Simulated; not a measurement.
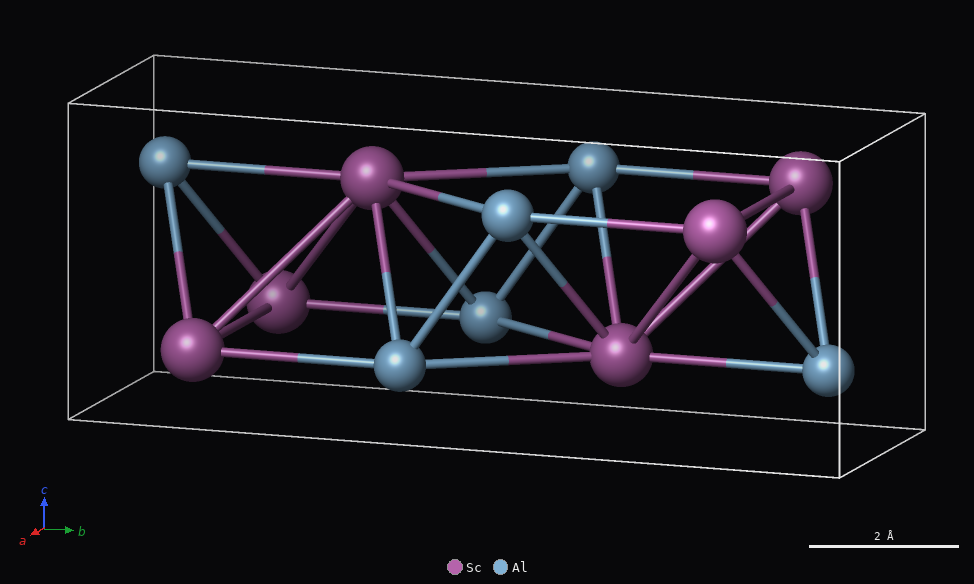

Drawn in the ball-and-stick manner and seen slightly off an axis. The wireframe shows the conventional unit cell. Cell: a = 3.35 Å, b = 11.08 Å, c = 4.36 Å, α = 90.00°, β = 90.00°, γ = 90.00°.

It goes back to a structure listed in the Materials Project. Earlier steps of the study may have refined or changed the cell and positions. It went into a calculation with the program.

### What is this?

The solid is ScAl. It is base-centred orthorhombic, space group Cmcm (No. 63). With Z = 4, the cell contains 4 Sc, 4 Al. Numbers of contacts at bonding distance: Sc 13 and Al 9.

Computational set-up: DFT LDA, scalar-relativistic, plane waves, PAW, a basis cut at 420 eV, k-points about 0.20 Å⁻¹ apart, Gaussian smearing of 0.1 eV, no spin polarisation.

### Is it conducting or gapped at this level?

No gap: in this calculation bands cross the Fermi level.

### How charged are the atoms, by the Bader scheme?

Sc +1.05 e; Al -1.05 e.

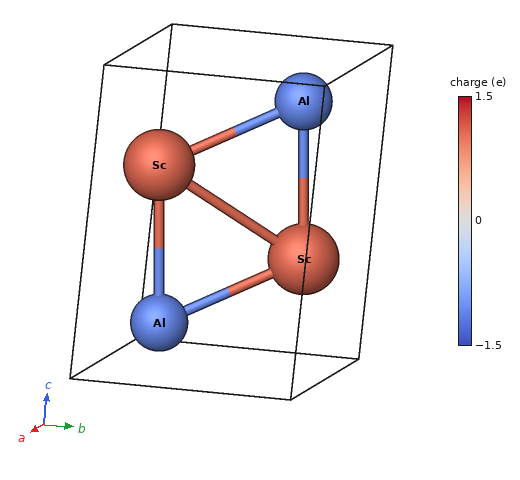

The atoms coloured by those charges. The run's cell of 4 atoms is drawn in a reduced setting, so axes and origin can differ from the first picture.

### Does the calculation find this structure at rest?

No. The largest force is 0.02 eV/Å. The pressure is -4.6 GPa, so the cell would contract.

The LDA single point behind this (4 atoms in its input) took 51 s of wall time on one thread of Intel Xeon 6975P-C (Granite Rapids), with a peak memory of 0.95 GiB. The command was `dft run input.yaml --threads 1 --pin off --max-ram 2560MiB --backend cpu --events-out ev --progress --plain --runs-dir out`. The host was shared, so the time is rough. The program was a development build.
